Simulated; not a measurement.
Field-gradient calculation of Rb$_{4}$CdCl$_{6}$ (part 2 of 2)

Rb$_{4}$CdCl$_{6}$ (22 atoms in the cell); DFT, PBE, plane-wave PAW, default files, scalar-relativistic, frozen cores not responding, no spin polarisation; cutoff 420 eV, 3×3×3 k-mesh, Fermi–Dirac smearing of 0.02 eV. The structure derives from a Materials Project entry. It belongs to a series of runs on one base structure; here: cores kept from responding.

Geometry of the input (Å; fractional positions):
```
6.2503  3.6086  5.2044
-6.2503  3.6086  5.2044
0.0000  -7.2172  5.2044
Rb 0.7500  0.7500  0.7500
Rb 0.2500  0.2500  0.2500
Rb 0.2500  0.6264  0.8736
Rb 0.8736  0.2500  0.6264
Rb 0.6264  0.8736  0.2500
Rb 0.7500  0.3736  0.1264
Rb 0.1264  0.7500  0.3736
Rb 0.3736  0.1264  0.7500
Cd 0.5000  0.5000  0.5000
Cd 0.0000  0.0000  0.0000
Cl 0.9411  0.0691  0.2865
Cl 0.2865  0.9411  0.0691
Cl 0.0691  0.2865  0.9411
Cl 0.4309  0.5589  0.2135
Cl 0.2135  0.4309  0.5589
Cl 0.5589  0.2135  0.4309
Cl 0.0589  0.9309  0.7135
Cl 0.7135  0.0589  0.9309
Cl 0.9309  0.7135  0.0589
Cl 0.5691  0.4411  0.7865
Cl 0.4411  0.7865  0.5691
Cl 0.7865  0.5691  0.4411
```

### Output, continued
```
  k-point 1: bands = ["-98.0066", "-98.0066", "-59.0935", "-59.0935", "-59.0895", "-59.0895", "-59.0895", "-59.0895", "-22.1988", "-22.1961", "-22.1941", "-22.1924", "-22.1912", "-22.1904", "-22.1728", "-22.1723", "-10.7888", "-10.7801", "-10.5760", "-10.5737", "-10.5658", "-10.5529", "-10.5413", "-10.5179", "-10.4960", "-10.4946", "-10.4755", "-10.4726", "-6.4090", "-6.4076", "-6.4024", "-6.3900", "-6.3640", "-6.3408", "-6.3399", "-6.3200", "-6.3193", "-6.3088", "-6.3080", "-6.3029", "-6.2978", "-6.2960", "-6.2908", "-6.2783", "-6.2770", "-6.2728", "-6.2661", "-6.2642", "-6.2600", "-6.2554", "-6.2265", "-6.1942", "-4.0913", "-4.0903", "-4.0875", "-4.0866", "-4.0012", "-3.9925", "-3.9922", "-3.9857", "-3.9856", "-3.9854", "-0.9672", "-0.8775", "0.2726", "0.3447", "0.4004", "0.4113", "0.5168", "0.5421", "0.9143", "0.9164", "0.9282", "1.0397", "1.0689", "1.1293", "1.2416", "1.2470", "1.2604", "1.3026", "1.3343", "1.3585", "1.3779", "1.4462", "1.4934", "1.4935", "1.5147", "1.5636", "1.5979", "1.6036", "1.6479", "1.6673", "1.7230", "1.7543", "1.7580", "1.8319", "1.8921", "1.9274", "6.3610", "6.7509", "8.0531", "8.2707", "8.5511", "8.7740", "8.9834", "9.0242", "9.2039", "9.2089", "9.4463", "9.5297", "9.6839", "9.7909", "9.9069", "10.0333", "10.0652", "10.1187", "10.2528", "10.3071", "10.3141", "10.3796"]
  k-point 2: bands = ["-98.0066", "-98.0066", "-59.0935", "-59.0935", "-59.0895", "-59.0895", "-59.0895", "-59.0895", "-22.1975", "-22.1958", "-22.1940", "-22.1930", "-22.1917", "-22.1907", "-22.1730", "-22.1724", "-10.7936", "-10.7703", "-10.5857", "-10.5802", "-10.5741", "-10.5544", "-10.5384", "-10.5036", "-10.4971", "-10.4919", "-10.4862", "-10.4595", "-6.4001", "-6.3935", "-6.3821", "-6.3636", "-6.3557", "-6.3452", "-6.3411", "-6.3409", "-6.3379", "-6.3238", "-6.3115", "-6.3028", "-6.3016", "-6.2952", "-6.2896", "-6.2893", "-6.2803", "-6.2744", "-6.2716", "-6.2666", "-6.2536", "-6.2533", "-6.2155", "-6.2081", "-4.0928", "-4.0874", "-4.0872", "-4.0839", "-3.9992", "-3.9944", "-3.9908", "-3.9885", "-3.9862", "-3.9832", "-0.9148", "-0.8803", "0.3211", "0.3553", "0.3980", "0.4473", "0.4658", "0.4879", "0.8526", "0.9071", "0.9413", "1.0153", "1.0458", "1.1271", "1.1765", "1.2319", "1.2451", "1.2850", "1.3273", "1.3319", "1.3605", "1.4577", "1.4711", "1.5068", "1.5213", "1.5366", "1.5933", "1.6485", "1.6715", "1.6795", "1.7377", "1.7534", "1.8012", "1.8683", "1.9315", "1.9514", "6.5956", "6.7790", "8.1129", "8.3425", "8.4895", "8.7142", "8.8296", "9.0179", "9.0571", "9.1035", "9.3099", "9.3816", "9.6429", "9.7004", "9.8099", "9.9511", "9.9878", "10.1679", "10.1685", "10.3254", "10.4700", "10.5601"]
  k-point 5: bands = ["-98.0066", "-98.0066", "-59.0935", "-59.0935", "-59.0895", "-59.0895", "-59.0895", "-59.0895", "-22.1964", "-22.1948", "-22.1943", "-22.1926", "-22.1923", "-22.1919", "-22.1729", "-22.1728", "-10.7902", "-10.7733", "-10.5899", "-10.5734", "-10.5734", "-10.5652", "-10.5462", "-10.5246", "-10.4907", "-10.4788", "-10.4689", "-10.4593", "-6.4017", "-6.3961", "-6.3798", "-6.3726", "-6.3658", "-6.3530", "-6.3524", "-6.3398", "-6.3368", "-6.3319", "-6.3139", "-6.3077", "-6.3000", "-6.2951", "-6.2915", "-6.2857", "-6.2789", "-6.2777", "-6.2678", "-6.2670", "-6.2555", "-6.2511", "-6.1955", "-6.1814", "-4.0891", "-4.0886", "-4.0848", "-4.0845", "-4.0005", "-3.9925", "-3.9921", "-3.9861", "-3.9861", "-3.9858", "-0.8853", "-0.8570", "0.3509", "0.3563", "0.3853", "0.3905", "0.4401", "0.4870", "0.8484", "0.8605", "0.9092", "0.9781", "0.9960", "1.0935", "1.1600", "1.2322", "1.2616", "1.3027", "1.3146", "1.3183", "1.3585", "1.4398", "1.4564", "1.4792", "1.5386", "1.5555", "1.6216", "1.6714", "1.7123", "1.7145", "1.7428", "1.7683", "1.8611", "1.8902", "1.9453", "1.9652", "6.7498", "6.8434", "8.1984", "8.4055", "8.5737", "8.6090", "8.7667", "8.7895", "8.9276", "9.0654", "9.1406", "9.1594", "9.6060", "9.6321", "9.7468", "9.8261", "9.9025", "10.1133", "10.2387", "10.3441", "10.5687", "10.6503"]
--- Löwdin populations: 22 sites ---
  site symbol       q [e]
     0     Rb      8.2257
     1     Rb      8.2257
     2     Rb      8.2318
     3     Rb      8.2318
     4     Rb      8.2318
     5     Rb      8.2318
     6     Rb      8.2318
     7     Rb      8.2318
     8     Cd     18.6480
     9     Cd     18.6480
    10     Cl      7.6723
    11     Cl      7.6723
    12     Cl      7.6723
    13     Cl      7.6723
    14     Cl      7.6723
    15     Cl      7.6723
    16     Cl      7.6723
    17     Cl      7.6723
    18     Cl      7.6723
    19     Cl      7.6723
    20     Cl      7.6723
    21     Cl      7.6723
  spilling = 0.004052 (of n_electrons = 196.000000)
```

### File populations.tsv
```
# site	symbol	l	j	q
# orbitals = lowdin
# n_electrons = 196.000000
# spilling = 0.004052
0	Rb	0_4S	-	1.984125
0	Rb	0_5S	-	0.257056
0	Rb	1_4P	-	5.984501
1	Rb	0_4S	-	1.984125
1	Rb	0_5S	-	0.257056
1	Rb	1_4P	-	5.984501
2	Rb	0_4S	-	1.986812
2	Rb	0_5S	-	0.259317
2	Rb	1_4P	-	5.985671
3	Rb	0_4S	-	1.986812
3	Rb	0_5S	-	0.259317
3	Rb	1_4P	-	5.985671
4	Rb	0_4S	-	1.986812
4	Rb	0_5S	-	0.259317
4	Rb	1_4P	-	5.985671
5	Rb	0_4S	-	1.986812
5	Rb	0_5S	-	0.259317
5	Rb	1_4P	-	5.985671
6	Rb	0_4S	-	1.986812
6	Rb	0_5S	-	0.259317
6	Rb	1_4P	-	5.985671
7	Rb	0_4S	-	1.986812
7	Rb	0_5S	-	0.259317
7	Rb	1_4P	-	5.985671
8	Cd	0_4S	-	1.995300
8	Cd	0_5S	-	0.662208
8	Cd	1_4P	-	5.998811
8	Cd	2_4D	-	9.991678
9	Cd	0_4S	-	1.995300
9	Cd	0_5S	-	0.662208
9	Cd	1_4P	-	5.998811
9	Cd	2_4D	-	9.991678
10	Cl	0_3S	-	1.925579
10	Cl	1_3P	-	5.746720
11	Cl	0_3S	-	1.925579
11	Cl	1_3P	-	5.746720
12	Cl	0_3S	-	1.925579
12	Cl	1_3P	-	5.746720
13	Cl	0_3S	-	1.925579
13	Cl	1_3P	-	5.746720
14	Cl	0_3S	-	1.925579
14	Cl	1_3P	-	5.746720
15	Cl	0_3S	-	1.925579
15	Cl	1_3P	-	5.746720
16	Cl	0_3S	-	1.925579
16	Cl	1_3P	-	5.746720
17	Cl	0_3S	-	1.925579
17	Cl	1_3P	-	5.746720
18	Cl	0_3S	-	1.925579
18	Cl	1_3P	-	5.746720
19	Cl	0_3S	-	1.925579
19	Cl	1_3P	-	5.746720
20	Cl	0_3S	-	1.925579
20	Cl	1_3P	-	5.746720
21	Cl	0_3S	-	1.925579
21	Cl	1_3P	-	5.746720
```

### File rho_z.tsv
```
# z_ang	rho[e/angstrom^3]
# format = dft-planar-average/11
# lattice	6.250319872	3.608623861	5.204393862
# lattice	-6.250319872	3.608623861	5.204393862
# lattice	0.000000000	-7.217247721	5.204393862
# sites	22
# site	37	0.000000000	0.000000000	11.709886189
# site	37	0.000000000	0.000000000	3.903295396
# site	37	-2.352610149	-3.142407412	9.107689258
# site	37	3.897709723	-0.466216448	9.107689258
# site	37	-1.545099573	3.608623861	9.107689258
# site	37	2.352610149	3.142407412	6.505492327
# site	37	-3.897709723	0.466216448	6.505492327
# site	37	1.545099573	-3.608623861	6.505492327
# site	48	0.000000000	0.000000000	7.806590792
# site	48	0.000000000	0.000000000	0.000000000
# site	17	5.450325368	1.577390295	6.748690425
# site	17	-4.091222751	3.931425080	6.748690425
# site	17	-1.359102617	-5.508815375	6.748690425
# site	17	-0.799994504	2.031233566	6.262294229
# site	17	-1.359102617	-1.708432346	6.262294229
# site	17	2.159097121	-0.322801220	6.262294229
# site	17	-5.450325368	-1.577390295	8.864491159
# site	17	4.091222751	-3.931425080	8.864491159
# site	17	1.359102617	5.508815375	8.864491159
# site	17	0.799994504	-2.031233566	9.350887356
# site	17	-2.159097121	0.322801220	9.350887356
# site	17	1.359102617	1.708432346	9.350887356
0.000000	4.538438e-1
0.148300	4.309404e-1
0.296600	3.740338e-1
0.444900	3.103432e-1
0.593200	2.640108e-1
0.741500	2.410885e-1
0.889800	2.311706e-1
1.038100	2.233147e-1
1.186400	2.177478e-1
1.334700	2.206925e-1
1.483000	2.324346e-1
1.631300	2.473688e-1
1.779600	2.610459e-1
1.927900	2.720944e-1
2.076200	2.797769e-1
2.224500	2.825995e-1
2.372800	2.797769e-1
2.521100	2.720944e-1
2.669400	2.610459e-1
2.817700	2.473688e-1
2.966000	2.324346e-1
3.114300	2.206925e-1
3.262600	2.177478e-1
3.410899	2.233147e-1
3.559199	2.311706e-1
3.707499	2.410885e-1
3.855799	2.640108e-1
4.004099	3.103432e-1
4.152399	3.740338e-1
4.300699	4.309404e-1
4.448999	4.538438e-1
4.597299	4.309404e-1
4.745599	3.740338e-1
4.893899	3.103432e-1
5.042199	2.640108e-1
5.190499	2.410885e-1
5.338799	2.311706e-1
5.487099	2.233147e-1
5.635399	2.177478e-1
5.783699	2.206925e-1
5.931999	2.324346e-1
6.080299	2.473688e-1
6.228599	2.610459e-1
6.376899	2.720944e-1
6.525199	2.797769e-1
6.673499	2.825995e-1
6.821799	2.797769e-1
6.970099	2.720944e-1
7.118399	2.610459e-1
7.266699	2.473688e-1
7.414999	2.324346e-1
7.563299	2.206925e-1
7.711599	2.177478e-1
7.859899	2.233147e-1
8.008199	2.311706e-1
8.156499	2.410885e-1
8.304799	2.640108e-1
8.453099	3.103432e-1
8.601399	3.740338e-1
8.749699	4.309404e-1
```

### File v_z.tsv
```
# z_ang	v_es[eV]	v_tot[eV]
# format = dft-planar-average/11
# xc	pbe
# density_cutoff_ev	1680
# datasets	Rb=:simpson_from_first_knot:soft	Cd=:simpson_from_first_knot:soft	Cl=:simpson_from_first_knot:soft
# lattice	6.250319872	3.608623861	5.204393862
# lattice	-6.250319872	3.608623861	5.204393862
# lattice	0.000000000	-7.217247721	5.204393862
# sites	22
# site	37	0.000000000	0.000000000	11.709886189
# site	37	0.000000000	0.000000000	3.903295396
# site	37	-2.352610149	-3.142407412	9.107689258
# site	37	3.897709723	-0.466216448	9.107689258
# site	37	-1.545099573	3.608623861	9.107689258
# site	37	2.352610149	3.142407412	6.505492327
# site	37	-3.897709723	0.466216448	6.505492327
# site	37	1.545099573	-3.608623861	6.505492327
# site	48	0.000000000	0.000000000	7.806590792
# site	48	0.000000000	0.000000000	0.000000000
# site	17	5.450325368	1.577390295	6.748690425
# site	17	-4.091222751	3.931425080	6.748690425
# site	17	-1.359102617	-5.508815375	6.748690425
# site	17	-0.799994504	2.031233566	6.262294229
# site	17	-1.359102617	-1.708432346	6.262294229
# site	17	2.159097121	-0.322801220	6.262294229
# site	17	-5.450325368	-1.577390295	8.864491159
# site	17	4.091222751	-3.931425080	8.864491159
# site	17	1.359102617	5.508815375	8.864491159
# site	17	0.799994504	-2.031233566	9.350887356
# site	17	-2.159097121	0.322801220	9.350887356
# site	17	1.359102617	1.708432346	9.350887356
0.000000	3.444492e0	-4.450190e0
0.148300	3.419136e0	-4.475936e0
0.296600	3.287037e0	-4.596840e0
0.444900	3.019643e0	-4.835340e0
0.593200	2.700097e0	-5.098974e0
0.741500	2.441034e0	-5.273405e0
0.889800	2.345568e0	-5.293102e0
1.038100	2.446627e0	-5.157394e0
1.186400	2.662923e0	-4.965706e0
1.334700	2.863470e0	-4.836093e0
1.483000	2.835120e0	-4.953051e0
1.631300	2.419757e0	-5.473056e0
1.779600	1.600073e0	-6.395329e0
1.927900	5.582987e-1	-7.505723e0
2.076200	-3.049513e-1	-8.396591e0
2.224500	-6.380176e-1	-8.733798e0
2.372800	-3.049513e-1	-8.396591e0
2.521100	5.582987e-1	-7.505723e0
2.669400	1.600073e0	-6.395329e0
2.817700	2.419757e0	-5.473056e0
2.966000	2.835120e0	-4.953051e0
3.114300	2.863470e0	-4.836093e0
3.262600	2.662923e0	-4.965706e0
3.410899	2.446627e0	-5.157394e0
3.559199	2.345568e0	-5.293102e0
3.707499	2.441034e0	-5.273405e0
3.855799	2.700097e0	-5.098974e0
4.004099	3.019643e0	-4.835340e0
4.152399	3.287037e0	-4.596840e0
4.300699	3.419136e0	-4.475936e0
4.448999	3.444492e0	-4.450190e0
4.597299	3.419136e0	-4.475936e0
4.745599	3.287037e0	-4.596840e0
4.893899	3.019643e0	-4.835340e0
5.042199	2.700097e0	-5.098974e0
5.190499	2.441034e0	-5.273405e0
5.338799	2.345568e0	-5.293102e0
5.487099	2.446627e0	-5.157394e0
5.635399	2.662923e0	-4.965706e0
5.783699	2.863470e0	-4.836093e0
5.931999	2.835120e0	-4.953051e0
6.080299	2.419757e0	-5.473056e0
6.228599	1.600073e0	-6.395329e0
6.376899	5.582987e-1	-7.505723e0
6.525199	-3.049513e-1	-8.396591e0
6.673499	-6.380176e-1	-8.733798e0
6.821799	-3.049513e-1	-8.396591e0
6.970099	5.582987e-1	-7.505723e0
7.118399	1.600073e0	-6.395329e0
7.266699	2.419757e0	-5.473056e0
7.414999	2.835120e0	-4.953051e0
7.563299	2.863470e0	-4.836093e0
7.711599	2.662923e0	-4.965706e0
7.859899	2.446627e0	-5.157394e0
8.008199	2.345568e0	-5.293102e0
8.156499	2.441034e0	-5.273405e0
8.304799	2.700097e0	-5.098974e0
8.453099	3.019643e0	-4.835340e0
8.601399	3.287037e0	-4.596840e0
8.749699	3.419136e0	-4.475936e0
```

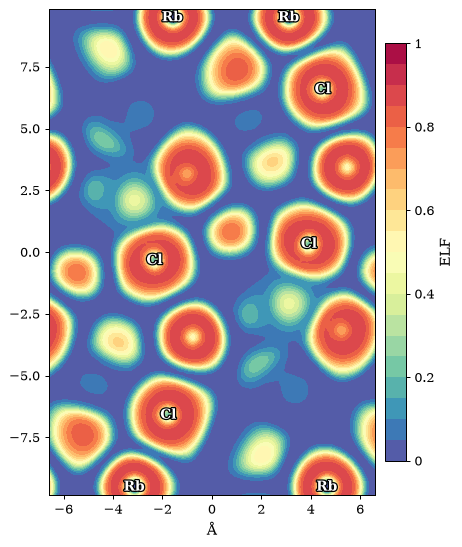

Figure 1. Electron localisation function on the (011) plane of the conventional cell. The section cuts through Rb and Cl sites. Rb–Cl (3.21 Å): the ELF is about 0.05 at the midpoint (ionic bonding with no shared pair). The strong features right at Rb lie inside the PAW spheres (semicore, d or f shells) and say nothing about bonding. The fields are those of the smooth PAW valence density.

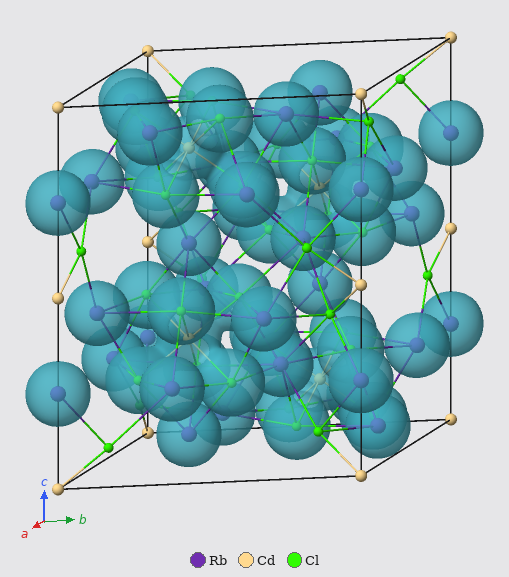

Figure 2. Isosurface of the valence charge density (pseudo) at 0.15 e/Å³ (cyan), seen slightly off an axis. Sticks mark near contacts. The outline is the cell set on symmetry axes. At this value the density breaks into separate islands; it holds about 90 % of the electrons treated as valence (semicore included). It is pinched off along the Rb–Cl (3.21 Å), Rb–Cl (3.34 Å) and Rb–Cl (3.48 Å) contacts. On the grid the lowest density along these lines, outside the cores, is 0.28 e/Å³ (Cd–Cl, 2.67 Å), 0.09 e/Å³ (Rb–Cl, 3.21 Å), 0.07 e/Å³ (Rb–Cl, 3.34 Å) and 0.05 e/Å³ (Rb–Cl, 3.48 Å).

Run time: the run behind this (22 atoms in its input) needed 46 s (wall time) on one thread of Arm Neoverse V2. The command was `dft run input.yaml --threads 1 --pin off --max-ram 2560MiB --backend cpu --events-out ev --progress --plain --runs-dir out`. The host was shared with other jobs. The program was a development build.
